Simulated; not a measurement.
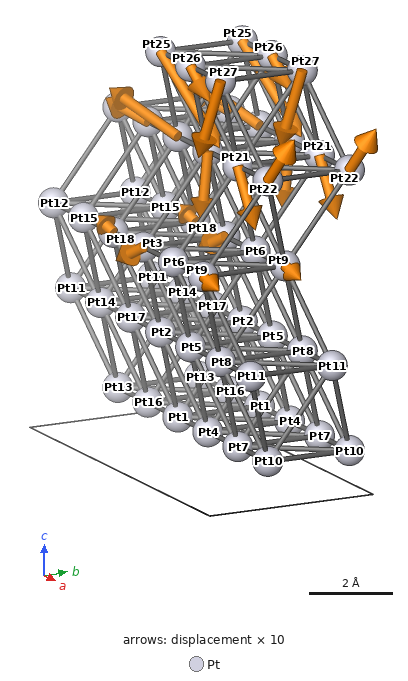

A constrained relaxation of a slab of composition Pt (cut from the Fm-3m phase). The starting structure is drawn; orange arrows show the displacements, 10 times their true length.

The picture is a ball-and-stick view of the 1 × 2 repeat of the cell, outlined in the plane, without the vacuum (origin shifted), seen slightly off an axis.

Case: stripe over 3 of 6 cells, two steps. 12 atoms are held fixed.

Computed with DFT PBE, scalar-relativistic, plane waves, PAW.

Input file:
```yaml
crystal:
  lattice:
    - [16.8437670129, 0.0, 0.0]
    - [-1.4036472511, 2.4311883548, 0.0]
    - [0.0, 0.0, 21.1685854506]
  atoms:
    - { symbol: Pt, position: [0.0, 0.0, 0.0708597182] }
    - { symbol: Pt, position: [0.0555555556, 0.6666666667, 0.1791402818] }
    - { symbol: Pt, position: [0.1111111111, 0.3333333333, 0.2874208454] }
    - { symbol: Pt, position: [0.1666666667, 1.0, 0.0708597182] }
    - { symbol: Pt, position: [0.2222222222, 0.6666666667, 0.1791402818] }
    - { symbol: Pt, position: [0.2777777778, 0.3333333333, 0.2874208454] }
    - { symbol: Pt, position: [0.3333333333, 1.0, 0.0708597182] }
    - { symbol: Pt, position: [0.3888888889, 0.6666666667, 0.1791402818] }
    - { symbol: Pt, position: [0.4444444444, 0.3333333333, 0.2874208454] }
    - { symbol: Pt, position: [0.5, 0.0, 0.0708597182] }
    - { symbol: Pt, position: [0.5555555556, 0.6666666667, 0.1791402818] }
    - { symbol: Pt, position: [0.6111111111, 0.3333333333, 0.2874208454] }
    - { symbol: Pt, position: [0.6666666667, 1.0, 0.0708597182] }
    - { symbol: Pt, position: [0.7222222222, 0.6666666667, 0.1791402818] }
    - { symbol: Pt, position: [0.7777777778, 0.3333333333, 0.2874208454] }
    - { symbol: Pt, position: [0.8333333333, 0.0, 0.0708597182] }
    - { symbol: Pt, position: [0.8888888889, 0.6666666667, 0.1791402818] }
    - { symbol: Pt, position: [0.9444444444, 0.3333333333, 0.2874208454] }
    - { symbol: Pt, position: [0.0, 0.0, 0.3957014089] }
    - { symbol: Pt, position: [0.1666666667, 0.0, 0.3957014089] }
    - { symbol: Pt, position: [0.3333333333, 0.0, 0.3957014089] }
    - { symbol: Pt, position: [0.5, 0.0, 0.3957014089] }
    - { symbol: Pt, position: [0.6666666667, 0.0, 0.3957014089] }
    - { symbol: Pt, position: [0.8333333333, 0.0, 0.3957014089] }
    - { symbol: Pt, position: [0.0555555556, 0.6666666667, 0.5039819725] }
    - { symbol: Pt, position: [0.2222222222, 0.6666666667, 0.5039819725] }
    - { symbol: Pt, position: [0.3888888889, 0.6666666667, 0.5039819725] }
basis:
  ecutwfc: 420
kpoints:
  mp_grid: { grid: [2, 12, 1] }
hamiltonian:
  xc: pbe
scf:
  occupations: { method: gaussian, width: 0.1 }
output:
  forces: true
  eigenvalues: true
  populations: true
  write_density: true
  write_potential: true
  elf: true
  volumetric_format: npy
relax:
  adjacent_minimum: "off"
  f_tol: 0.02
  max_steps: 45
  constraints: [{ sites: [0, 1, 3, 4, 6, 7, 9, 10, 12, 13, 15, 16] }]
efield:
  axis: 3
  dipole_correction: true
  ramp_width: 0.04
```

Command:
```bash
dft run input.yaml --threads 4 --pin off --max-ram 11264MiB --backend cpu --events-out ev --progress --plain --runs-dir out
```

Q: What did the optimiser do to the structure, and how much energy did it gain?

A: The energy falls by 0.482 eV per cell of the calculation in 5 geometry steps. Largest force component left free by the constraints: 0.75 eV/Å at the start, 0.0096 eV/Å at the end. The largest move is that of Pt25, 0.30 Å at 43° to the normal (−c side). The lattice vectors keep their values. Near-neighbour distances that change, for instance: Pt19–Pt20 2.807 → 3.008 Å, Pt3–Pt19 2.807 → 3.003 Å, Pt20–Pt25 2.807 → 2.647 Å, Pt22–Pt27 2.807 → 2.673 Å. The run took 14 min on 4 threads of Arm Neoverse V1, on a shared host, peak memory 5.3 GiB.
